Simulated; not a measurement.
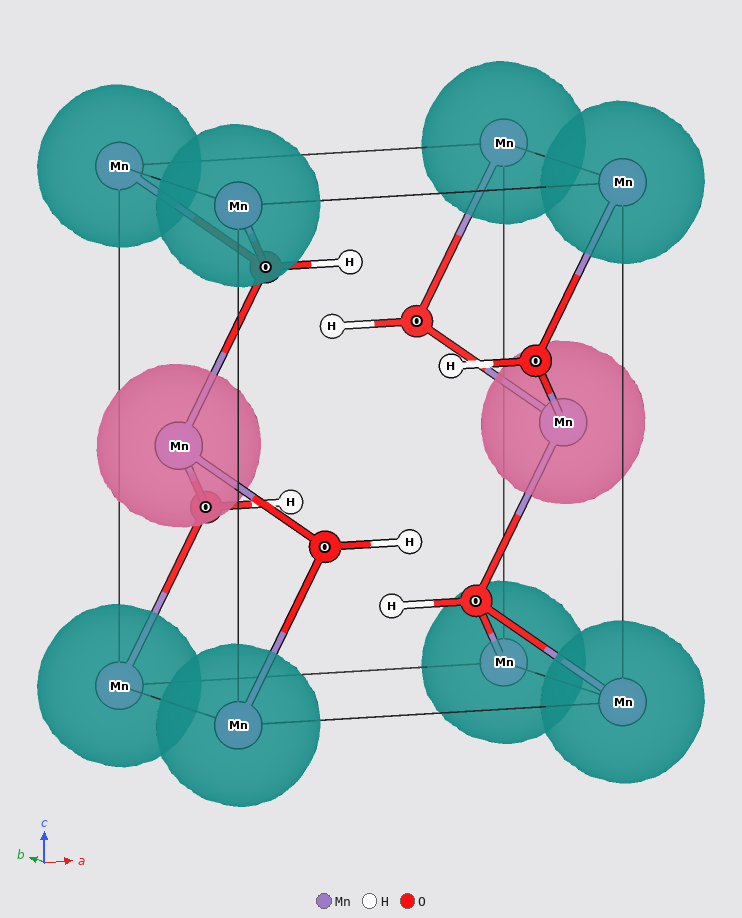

Figure 1: MnH2O2. Isosurfaces of the spin density at +0.3 (teal) and −0.3 e/Å³ (pink), seen slightly off an axis. Sticks mark near contacts.

Space group P-3m1 (the run itself found P2/m); not relaxed (largest force 1.8 eV/Å); computed pressure about 15 GPa in this cell; Hubbard U of 6 eV on Mn d only; spin-polarised.

Computed with DFT PBE+U, scalar-relativistic, plane waves, PAW.

Core electrons are frozen (PAW), and the valence fields are smoothed inside the atomic spheres.

Which atoms carry the moments, and with what signs?

Answer. The largest spin moments sit on Mn: +4.2 μB and −4.2 μB in one cell of 10 atoms: antiferromagnetic in this solution, which needn't be the ground state, with some nearest magnetic neighbours parallel and some opposed. The cell of the calculation (10 atoms) carries 0.0 μB of net spin moment.

Run time: the PBE+U single point behind this (10 atoms in its input) took 91 s of wall time on one thread of Intel Xeon at 2.6 GHz (Ice Lake), with a peak memory of 1.3 GiB. The host was shared, so the time is rough. The program was a development build.
